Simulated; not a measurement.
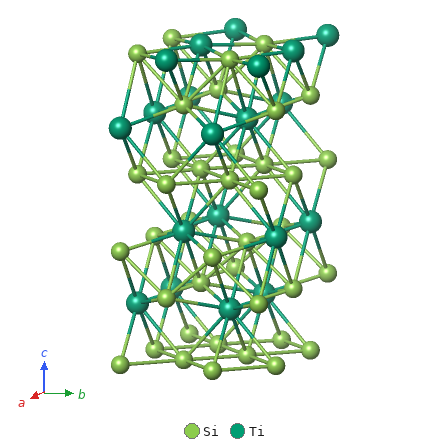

System: B on a slab of content TiSi₂. The picture shows the clean slab (repeated in the plane, vacuum cut away).

Structure:
```yaml
crystal:
  lattice:
    - [3.51700, 0.00000, 0.00000]
    - [0.00000, 3.55560, 0.00000]
    - [0.00000, 0.00000, 28.38290]
  atoms:
    - { symbol: Si, position: [0.00000, 0.25000, 0.29948] }
    - { symbol: Si, position: [0.50000, 0.75000, 0.29974] }
    - { symbol: Ti, position: [0.50000, 0.25000, 0.36898] }
    - { symbol: Si, position: [0.00000, 0.75000, 0.38897] }
    - { symbol: Si, position: [0.00000, 0.25000, 0.44539] }
    - { symbol: Ti, position: [0.50000, 0.75000, 0.46538] }
    - { symbol: Si, position: [0.50000, 0.25000, 0.53509] }
    - { symbol: Si, position: [0.00000, 0.75000, 0.53560] }
    - { symbol: Ti, position: [0.00000, 0.25000, 0.60438] }
    - { symbol: Si, position: [0.50000, 0.75000, 0.62815] }
    - { symbol: Si, position: [0.50000, 0.25000, 0.69037] }
    - { symbol: Ti, position: [0.00000, 0.75000, 0.69557] }
```

Input of one of the runs behind the figure:
```
crystal:
  lattice:
    - [3.5170496026, 0.0, 0.0]
    - [0.0, 3.5556151827, 0.0]
    - [0.0, 0.0, 30.3828910781]
  atoms:
    - { symbol: Si, position: [0.0, 0.25, 0.2797627118] }
    - { symbol: Si, position: [0.5, 0.75, 0.2800089121] }
    - { symbol: Ti, position: [0.5, 0.25, 0.3446952115] }
    - { symbol: Si, position: [0.0, 0.75, 0.3633653497] }
    - { symbol: Si, position: [0.0, 0.25, 0.4160734519] }
    - { symbol: Ti, position: [0.5, 0.75, 0.4347435901] }
    - { symbol: Si, position: [0.5, 0.25, 0.4998654146] }
    - { symbol: Si, position: [0.0, 0.75, 0.5003448697] }
    - { symbol: Ti, position: [0.0, 0.25, 0.5645982396] }
    - { symbol: Si, position: [0.5, 0.75, 0.5867983894] }
    - { symbol: Si, position: [0.5, 0.25, 0.6449272875] }
    - { symbol: Ti, position: [0.0, 0.75, 0.6497818461] }
    - { symbol: B, position: [0.0, 0.25, 0.7050761233] }
basis:
  ecutwfc: 420
kpoints:
  mp_grid: { grid: [8, 8, 1] }
hamiltonian:
  xc: pbesol
scf:
  occupations: { method: gaussian, width: 0.1 }
output:
  forces: true
  eigenvalues: true
  write_density: true
  write_potential: true
  elf: true
  volumetric_format: npy
relax:
  adjacent_minimum: "off"
  f_tol: 0.03
  max_steps: 70
  constraints: [{ sites: [0, 1, 2, 3, 4, 5] }]
efield:
  axis: 3
  dipole_correction: true
  ramp_width: 0.04
```

Command:
```bash
dft run input.yaml --threads 1 --pin off --max-ram 2560MiB --backend cpu --events-out ev --progress --plain --runs-dir out
```

Calculation: adsorption at several starting sites on a slab cut from the named crystal, one adsorbate a surface cell, the lower planes held, the adsorption energy counts from the clean slab and the free, spin-polarised adsorbate, negative where bound, plane waves with PAW datasets, Γ-centred k mesh. Level: PBEsol, no spin polarisation.

- crystal formula: TiSi2
- crystal space group number: 63
- Miller index h: 0
- Miller index k: 1
- Miller index l: 0
- top plane: Ti
- bottom plane: Si
- planes: 10
- surface cell: (1, 1)
- slab thickness as cut: 11.38 Å
- vacuum: 17 Å
- surface area: 12.51 Å²
- wave cutoff: 420 eV
- k mesh: 8×8×1
- occupations: Gaussian
- smearing width: 0.1 eV
- boundary: dipole corrected
- adsorbate: B

Sites are named by a rule of distances and placed in fractions of the cell vectors a and b; the slab's top layers relax too; key: 1 = top site at (0.00, 0.75); 2 = hollow site at (0.00, 0.25); 3 = bridge site at (0.25, 0.00).

What does the calculation give for the adsorption energy of each starting site?

The adsorbate slid sideways from no. 3 (by 0.9 Å). Among these starts the lowest is no. 2, at −5.329 eV; the next, no. 3, is 0.524 eV higher.

```
starting site  adsorption energy (eV)  height over highest slab atom (Å)  lateral move (Å)  dipole change (e Å)
        no. 1                  -2.795                              2.080              0.00               -0.097
        no. 2                  -5.329                              0.860              0.00               -0.131
        no. 3                  -4.805                              0.954              0.89               -0.124
```

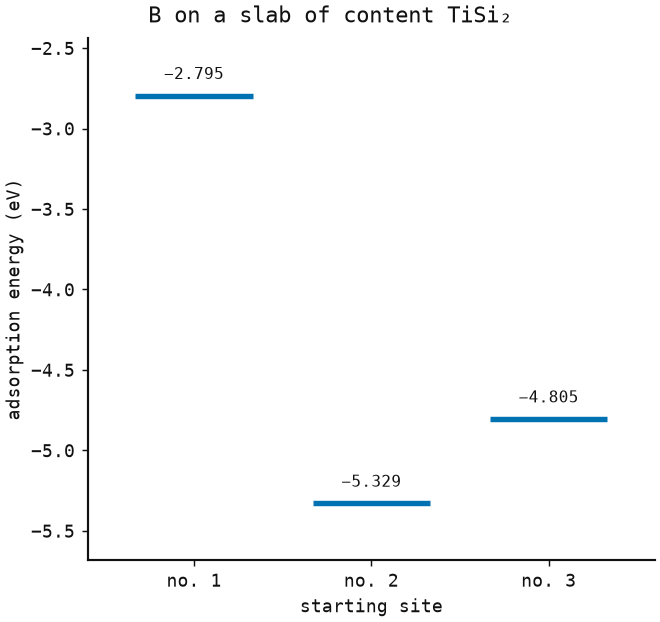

Limits of the calculation: xc potential rough in thin density.

Timing: 4 timed runs behind this (PBEsol relaxation; inputs of 12 to 13 atoms) took 4.1 to 14 min of wall time each, on one thread of Intel Xeon Platinum 8375C (Ice Lake). The hosts were shared with other jobs. The program was a development build.
